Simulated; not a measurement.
# CdTe: band-structure calculation (part 2 of 2)

CdTe (P3₁21, 6 atoms in the cell); DFT, PBEsol, PAW with the program's default frozen-core files, scalar-relativistic, no spin polarisation; cutoff 420 eV, 9×9×4 k-mesh, Fermi–Dirac smearing of 0.03 eV. The structure derives from a Materials Project entry. It belongs to a series of runs on one base structure; here: PAW files in place of LAPW.

Geometry of the input (Å; fractional positions):
```
4.6247  0.0000  0.0000
-2.3123  4.0051  0.0000
0.0000  0.0000  10.5000
Cd 0.0000  0.4936  0.6667
Cd 0.5064  0.5064  0.0000
Cd 0.4936  0.0000  0.3333
Te 0.0000  0.4971  0.1667
Te 0.5029  0.5029  0.5000
Te 0.4971  0.0000  0.8333
```

### File dos.tsv, continued
```
-12.800000	0.000000e0	5.400000e1
-12.600000	0.000000e0	5.400000e1
-12.400000	0.000000e0	5.400000e1
-12.200000	0.000000e0	5.400000e1
-12.000000	0.000000e0	5.400000e1
-11.800000	0.000000e0	5.400000e1
-11.600000	0.000000e0	5.400000e1
-11.400000	1.912476e-2	5.400000e1
-11.200000	1.520649e0	5.410787e1
-11.000000	3.703582e0	5.460431e1
-10.800000	1.060469e1	5.575868e1
-10.600000	1.415195e1	5.927580e1
-10.400000	0.000000e0	6.000000e1
-10.200000	0.000000e0	6.000000e1
-10.000000	0.000000e0	6.000000e1
-9.800000	0.000000e0	6.000000e1
-9.600000	0.000000e0	6.000000e1
-9.400000	0.000000e0	6.000000e1
-9.200000	0.000000e0	6.000000e1
-9.000000	0.000000e0	6.000000e1
-8.800000	0.000000e0	6.000000e1
-8.600000	0.000000e0	6.000000e1
-8.400000	1.786271e1	6.019230e1
-8.200000	1.002749e2	7.057484e1
-8.000000	1.601130e1	8.513362e1
-7.800000	1.111825e1	8.794960e1
-7.600000	4.732865e0	9.000000e1
-7.400000	0.000000e0	9.000000e1
-7.200000	0.000000e0	9.000000e1
-7.000000	0.000000e0	9.000000e1
-6.800000	0.000000e0	9.000000e1
-6.600000	0.000000e0	9.000000e1
-6.400000	0.000000e0	9.000000e1
-6.200000	0.000000e0	9.000000e1
-6.000000	0.000000e0	9.000000e1
-5.800000	0.000000e0	9.000000e1
-5.600000	0.000000e0	9.000000e1
-5.400000	0.000000e0	9.000000e1
-5.200000	0.000000e0	9.000000e1
-5.000000	0.000000e0	9.000000e1
-4.800000	0.000000e0	9.000000e1
-4.600000	3.678172e0	9.018948e1
-4.400000	4.687612e0	9.119224e1
-4.200000	5.109389e0	9.227323e1
-4.000000	2.103046e0	9.296324e1
-3.800000	1.348025e0	9.324166e1
-3.600000	2.809731e0	9.366273e1
-3.400000	5.468982e0	9.445059e1
-3.200000	2.576031e0	9.536610e1
-3.000000	1.525155e0	9.569352e1
-2.800000	2.405868e0	9.608260e1
-2.600000	2.593601e0	9.659681e1
-2.400000	2.984932e0	9.714362e1
-2.200000	4.480365e0	9.786766e1
-2.000000	4.878420e0	9.884729e1
-1.800000	4.322233e0	9.977892e1
-1.600000	6.006489e0	1.007469e2
-1.400000	6.546683e0	1.020316e2
-1.200000	6.003292e0	1.032819e2
-1.000000	6.647023e0	1.045623e2
-0.800000	6.827087e0	1.059329e2
-0.600000	4.838388e0	1.072853e2
-0.400000	1.567395e0	1.077647e2
-0.200000	5.682996e-1	1.079554e2
0.000000	2.432777e-2	1.080000e2
0.200000	5.062438e-3	1.080004e2
0.400000	1.486403e-2	1.080023e2
0.600000	2.995491e-2	1.080066e2
0.800000	5.731314e-2	1.080145e2
1.000000	1.327487e-1	1.080323e2
1.200000	5.448319e-1	1.080782e2
1.400000	2.237040e0	1.083143e2
1.600000	4.706791e0	1.090707e2
1.800000	2.078679e0	1.098166e2
2.000000	9.919305e-1	1.100433e2
2.200000	3.647249e0	1.104081e2
2.400000	6.489105e0	1.116117e2
2.600000	2.236070e0	1.124000e2
2.800000	4.004260e0	1.130060e2
3.000000	3.108372e0	1.137917e2
3.200000	2.884782e0	1.143401e2
3.400000	3.695362e0	1.149661e2
3.600000	3.363312e0	1.157344e2
3.800000	4.564863e0	1.164026e2
4.000000	4.235391e0	1.174868e2
4.200000	1.120359e0	1.179232e2
4.400000	3.296974e0	1.182222e2
4.600000	6.834068e0	1.195240e2
4.800000	3.789833e0	1.203845e2
5.000000	4.075324e0	1.212130e2
5.200000	3.717301e0	1.219850e2
5.400000	3.464883e0	1.227442e2
5.600000	4.248544e0	1.234370e2
5.800000	3.988083e0	1.243652e2
6.000000	3.205377e0	1.250262e2
6.200000	4.456721e0	1.257983e2
6.400000	4.196184e0	1.266439e2
6.600000	5.061088e0	1.276077e2
6.800000	4.524166e0	1.285797e2
7.000000	2.660748e0	1.293217e2
7.200000	1.446477e0	1.296973e2
7.400000	7.549498e-1	1.299105e2
7.600000	1.303930e-1	1.300000e2
7.800000	0.000000e0	1.300000e2
8.000000	0.000000e0	1.300000e2
```

### File populations.tsv
```
# site	symbol	l	j	q
# orbitals = lowdin
# n_electrons = 108.000000
# spilling = 0.006030
0	Cd	0_4S	-	1.997100
0	Cd	0_5S	-	0.935267
0	Cd	1_4P	-	5.999297
0	Cd	2_4D	-	9.983422
1	Cd	0_4S	-	1.997100
1	Cd	0_5S	-	0.935267
1	Cd	1_4P	-	5.999297
1	Cd	2_4D	-	9.983422
2	Cd	0_4S	-	1.997100
2	Cd	0_5S	-	0.935267
2	Cd	1_4P	-	5.999297
2	Cd	2_4D	-	9.983422
3	Te	0_5S	-	1.923728
3	Te	1_5P	-	4.944628
3	Te	2_4D	-	9.999466
4	Te	0_5S	-	1.923728
4	Te	1_5P	-	4.944628
4	Te	2_4D	-	9.999466
5	Te	0_5S	-	1.923728
5	Te	1_5P	-	4.944628
5	Te	2_4D	-	9.999466
```

### File v_z.tsv
```
# z_ang	v_es[eV]	v_tot[eV]
# format = dft-planar-average/11
# xc	pbesol
# density_cutoff_ev	1680
# datasets	Cd=:simpson_from_first_knot:soft:shift=-1031266	Te=:simpson_from_first_knot:soft:shift=-1325009
# lattice	4.624668445	0.000000000	0.000000000
# lattice	-2.312334223	4.005080358	0.000000000
# lattice	0.000000000	0.000000000	10.499976000
# sites	6
# site	48	-1.141430605	1.977015802	6.999984000
# site	48	1.170903617	2.028064556	0.000000000
# site	48	2.282861211	0.000000000	3.499992000
# site	52	-1.149514526	1.991017563	1.749996000
# site	52	1.162819697	2.014062795	5.249988000
# site	52	2.299029051	0.000000000	8.749980000
0.000000	5.994747e0	-3.546752e0
0.145833	6.106092e0	-3.381644e0
0.291666	6.399983e0	-2.945074e0
0.437499	6.773122e0	-2.385708e0
0.583332	7.135948e0	-1.837306e0
0.729165	7.303733e0	-1.519816e0
0.874998	7.214579e0	-1.532988e0
1.020831	7.145892e0	-1.640850e0
1.166664	7.365823e0	-1.591665e0
1.312497	8.032782e0	-1.161811e0
1.458330	9.015861e0	-3.851408e-1
1.604163	9.905391e0	3.781387e-1
1.749996	1.026652e1	6.993477e-1
1.895829	9.905391e0	3.781387e-1
2.041662	9.015861e0	-3.851408e-1
2.187495	8.032782e0	-1.161811e0
2.333328	7.365823e0	-1.591665e0
2.479161	7.145892e0	-1.640850e0
2.624994	7.214579e0	-1.532988e0
2.770827	7.303733e0	-1.519816e0
2.916660	7.135948e0	-1.837306e0
3.062493	6.773122e0	-2.385708e0
3.208326	6.399983e0	-2.945074e0
3.354159	6.106092e0	-3.381644e0
3.499992	5.994747e0	-3.546752e0
3.645825	6.106092e0	-3.381644e0
3.791658	6.399983e0	-2.945074e0
3.937491	6.773122e0	-2.385708e0
4.083324	7.135948e0	-1.837306e0
4.229157	7.303733e0	-1.519816e0
4.374990	7.214579e0	-1.532988e0
4.520823	7.145892e0	-1.640850e0
4.666656	7.365823e0	-1.591665e0
4.812489	8.032782e0	-1.161811e0
4.958322	9.015861e0	-3.851408e-1
5.104155	9.905391e0	3.781387e-1
5.249988	1.026652e1	6.993477e-1
5.395821	9.905391e0	3.781387e-1
5.541654	9.015861e0	-3.851408e-1
5.687487	8.032782e0	-1.161811e0
5.833320	7.365823e0	-1.591665e0
5.979153	7.145892e0	-1.640850e0
6.124986	7.214579e0	-1.532988e0
6.270819	7.303733e0	-1.519816e0
6.416652	7.135948e0	-1.837306e0
6.562485	6.773122e0	-2.385708e0
6.708318	6.399983e0	-2.945074e0
6.854151	6.106092e0	-3.381644e0
6.999984	5.994747e0	-3.546752e0
7.145817	6.106092e0	-3.381644e0
7.291650	6.399983e0	-2.945074e0
7.437483	6.773122e0	-2.385708e0
7.583316	7.135948e0	-1.837306e0
7.729149	7.303733e0	-1.519816e0
7.874982	7.214579e0	-1.532988e0
8.020815	7.145892e0	-1.640850e0
8.166648	7.365823e0	-1.591665e0
8.312481	8.032782e0	-1.161811e0
8.458314	9.015861e0	-3.851408e-1
8.604147	9.905391e0	3.781387e-1
8.749980	1.026652e1	6.993477e-1
8.895813	9.905391e0	3.781387e-1
9.041646	9.015861e0	-3.851408e-1
9.187479	8.032782e0	-1.161811e0
9.333312	7.365823e0	-1.591665e0
9.479145	7.145892e0	-1.640850e0
9.624978	7.214579e0	-1.532988e0
9.770811	7.303733e0	-1.519816e0
9.916644	7.135948e0	-1.837306e0
10.062477	6.773122e0	-2.385708e0
10.208310	6.399983e0	-2.945074e0
10.354143	6.106092e0	-3.381644e0
```

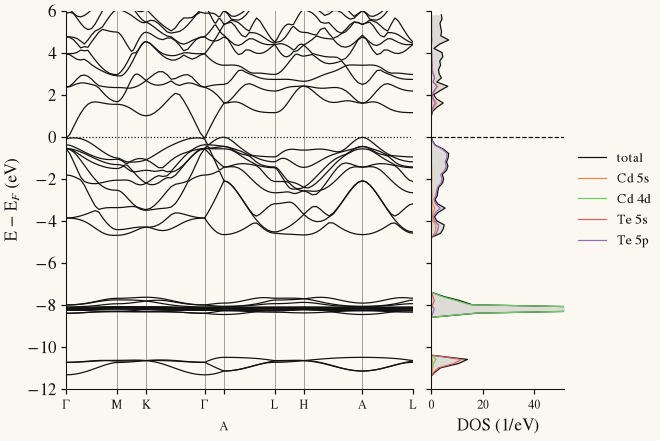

Band structure along Γ–M–K–Γ–A–L–H–A–L and density of states (projected on Löwdin-orthogonalised atomic shells), with energies from the Fermi level. Bands cross the Fermi level: a metal at this level of theory.

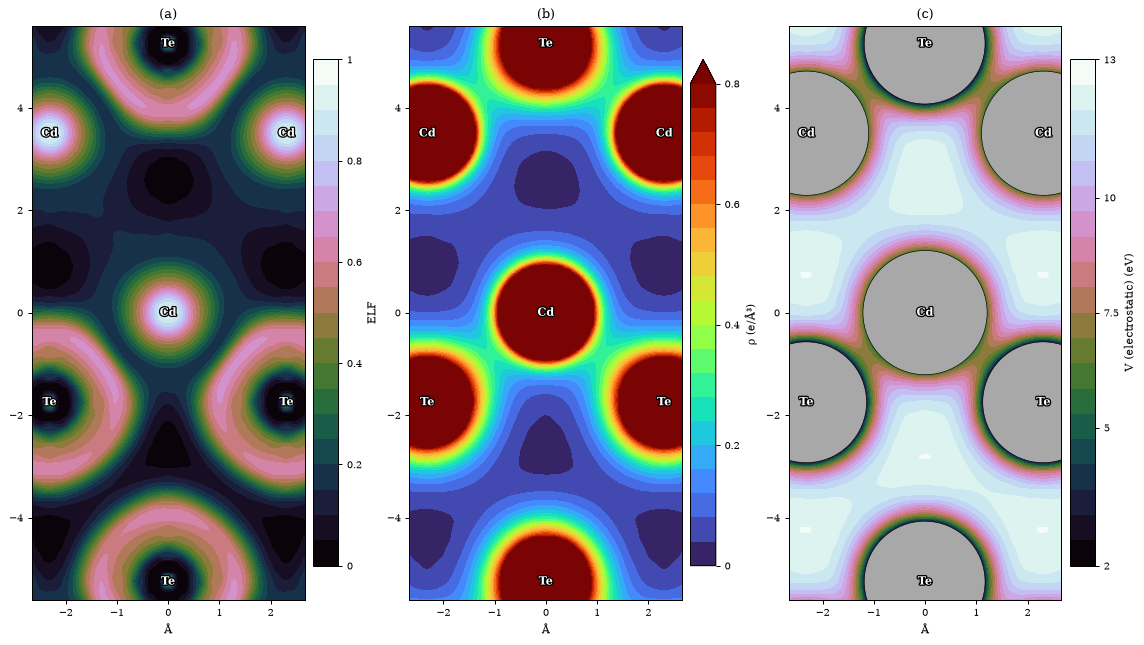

(a) ELF; (b) valence charge density (pseudo); (c) electrostatic potential (local pseudopotential plus Hartree) felt by an electron on the (010) plane of the conventional cell. Grey discs, where drawn, cover atomic cores. The section cuts through Cd and Te sites. Cd–Te (2.91 Å): the density is about 0.3 e/Å³ at the midpoint; the ELF peaks at about 0.65 in the valence shell of Te, 1.2 Å from its nucleus, and drops to about 0.15 between the two atoms. Away from the nuclei the density in this plane falls to 0.03 e/Å³ at its lowest. The strong features right at Cd lie inside the PAW spheres (semicore, d or f shells) and say nothing about bonding. Outside the cores the potential energy rises away from the atoms and is highest about 2.4 Å from the nearest atoms; outside the discs it spans about 10 eV, and its zero is arbitrary. The plotted fields are those of the smooth pseudo-waves, so they aren't physical inside the PAW spheres.

Run time: the run behind this (6 atoms in its input) took 38 s of wall time on 2 threads of Intel Xeon Platinum 8559C (Emerald Rapids), with a peak memory of 1.2 GiB. Launch command: `dft run input.yaml --threads 2 --pin off --max-ram 8192MiB --backend cpu --events-out ev --progress --plain --runs-dir out`. The host was shared, and the program was a development build.
